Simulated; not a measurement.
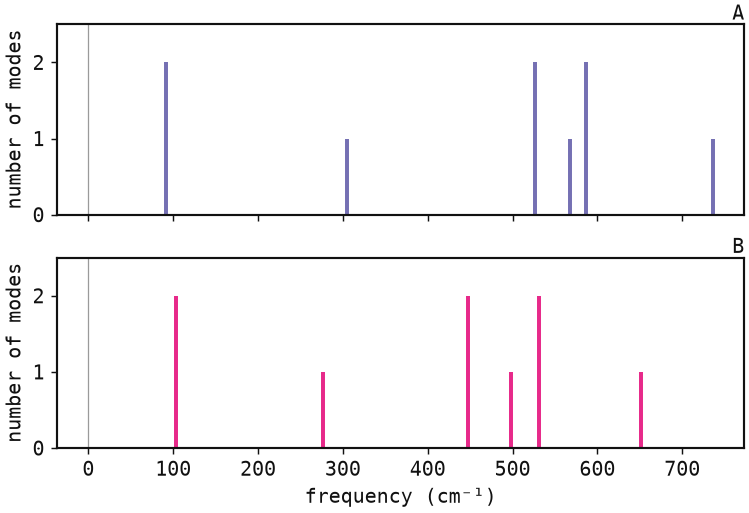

The figure compares two calculations of the zone-centre optical phonon frequencies (the three acoustic modes are left out). The first is for InGaN₂, space group P3m1 (No. 156).

Cell as given: a = 3.356 Å, b = 3.356 Å, c = 5.508 Å, α = 90.00°, β = 90.00°, γ = 120.00°; 4 atoms.

Method: harmonic phonon frequencies at the zone centre with atoms at rest in the given cell, without the long-range term of polar modes, the three translations left out, imaginary frequencies are negative; plane waves with PAW datasets, Γ-centred k mesh. Level: PBE, no spin polarisation.

- wave cutoff: 420 eV
- k mesh: 12×12×8
- occupations: fixed
- pressure: 5 GPa
- phonon method: linear response

In the second, the cell is compressed by 8.4 % in volume, to 12.31 Å³/atom, with shape and atoms relaxed (pressure 22 GPa against 5).

> Which of A and B is the second calculation, and what did the change do?

A. The highest mode rises from 651.0 to 736.2 cm⁻¹ (+13 %) and the lowest optical mode falls from 103.0 to 91.2 cm⁻¹ (−11 %). The shift of the highest mode amounts to a Grüneisen parameter of 1.41.

For both, limits of the calculation: a crossing between the sampled k points may be missed; response not fully shown to be converged on the k mesh; gap may have closed between mesh points.

Run times: of two timed runs behind this (PBE phonon), the shorter needed 5.7 min of wall time and the longer 5.9 min, on one thread of Intel Xeon 6975P-C (Granite Rapids). Launch command: `dft run input.yaml --threads 1 --pin off --max-ram 3072MiB --backend cpu --events-out ev --progress --plain --runs-dir out`. The hosts were shared, so the times are rough. The program was a development build.
